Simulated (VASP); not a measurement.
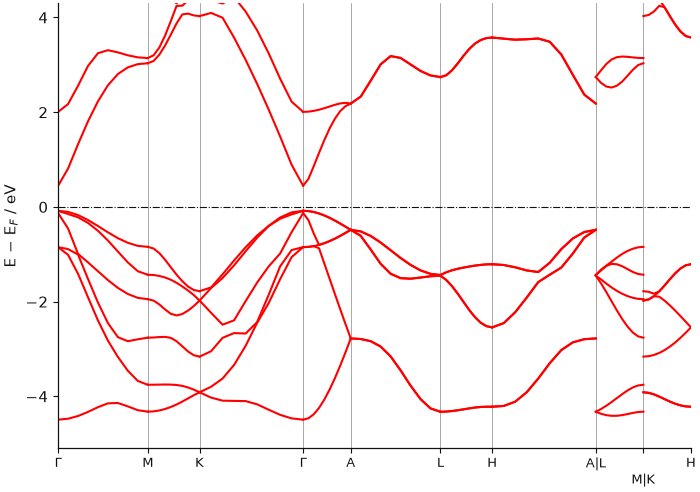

Band structure. Energies are counted from the Fermi level.

Question: What lattice type does the k path imply?

Answer: A hexagonal (primitive) lattice: the path Γ–M–K–Γ–A–L–H–A|L–M|K–H runs through the special points of its Brillouin zone.

System: wurtzite CdSe, space group P6_3mc (No. 186), 4 atoms in the cell.

```
Cd Se
1.0
     4.31069    0.00000    0.00000
    -2.15535    3.73317    0.00000
     0.00000    0.00000    7.03188
Cd Se
2 2
Direct
  0.66667 0.33333 0.49996
  0.33333 0.66667 0.99996
  0.66667 0.33333 0.87590
  0.33333 0.66667 0.37590
```

Computed with VASP 6.6.1: PBEsol, VASP PAW PBE potentials, release 64 (Cd, Se), no spin polarisation, no spin-orbit coupling, 9×9×6 k mesh, 520 eV cutoff.

Question: Metal, semiconductor or insulator, and what is the gap?

Answer: The bands leave a gap. The gap along this path is 0.53 eV and direct: both edges lie at Γ.

Question: How much do the top valence band and the lowest conduction band disperse along the path?

Answer: The top valence band spans 1.8 eV and the lowest conduction band 3.8 eV.

Question: How many bands meet at the valence-band top?

Answer: Two bands meet at the valence-band top at Γ: it is doubly degenerate (spin aside). The next level lies only 0.05 eV lower.

The PAW data sets were made with another functional. Spin-orbit coupling is left out, which matters for Se. LDA, GGA and most meta-GGA functionals understate gaps. The cell was derived from a database entry in an earlier step, so it needn't be the measured one.

Timing: the PBEsol band structure behind this (4 atoms in its input) took 5.5 min of wall time on one MPI rank of Intel Xeon Platinum 8259CL (Skylake/Cascade Lake). The command was `mpirun -np 1 vasp_std > vasp.out`. The host was shared with other jobs.
